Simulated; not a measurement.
Consider HgPt.

Space group P4/mmm; the calculation finds a residual pressure of about 12 GPa at this fixed cell. Spin-orbit coupling, left out here, splits and shifts the levels of such heavy elements, by tenths of an eV up to several eV.

```cif
data_structure
_symmetry_space_group_name_H-M 'P 1'
_symmetry_Int_Tables_number 1
_cell_length_a 2.9710
_cell_length_b 2.9710
_cell_length_c 3.8250
_cell_angle_alpha 90.000
_cell_angle_beta 90.000
_cell_angle_gamma 90.000
_cell_volume 33.76
loop_
_atom_site_label
_atom_site_type_symbol
_atom_site_fract_x
_atom_site_fract_y
_atom_site_fract_z
_atom_site_occupancy
Hg1 Hg 0.00000 0.00000 0.00000 1
Pt1 Pt 0.50000 0.50000 0.50000 1
```

These are results of DFT PBE, scalar-relativistic, plane waves, PAW, not measurements.

> Which states lie at the band edges, or at the Fermi level if it is a metal?

The calculation finds no gap at the Fermi level. The states at the Fermi level: Pt 5d (60 %), Hg 6s (20 %) and Pt 6s (15 %) by Löwdin projection on a minimal orbital set; in space Pt about 70 % and Hg about 30 %.

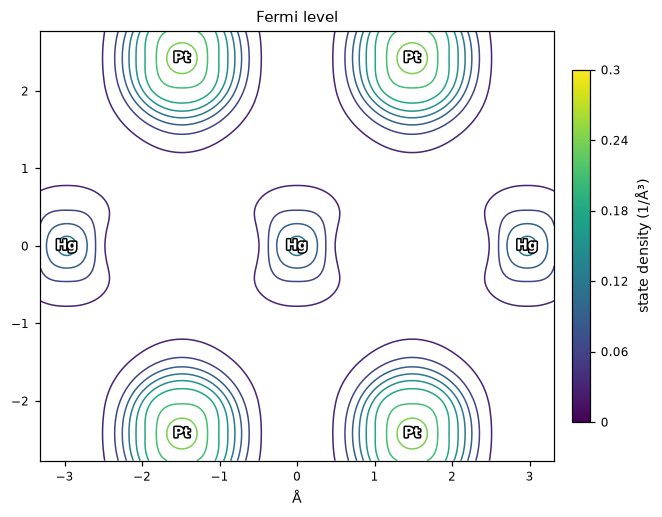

Computed densities of these states (window −0.25 to +0.25 eV about the Fermi level) on the (101) plane of the conventional cell.

Core electrons are frozen (PAW), so the fields are smoothed inside the atomic spheres.

Time and hardware: of two timed runs behind this (inputs of 2 atoms), the shorter took 10 s of wall time and the longer 25 s, on one thread of Arm Neoverse N1. Launch command: `dft run input.yaml --threads 1 --pin off --max-ram 2560MiB --backend cpu --events-out ev --progress --plain --runs-dir out`. The hosts were shared with other jobs. The program was a development build.
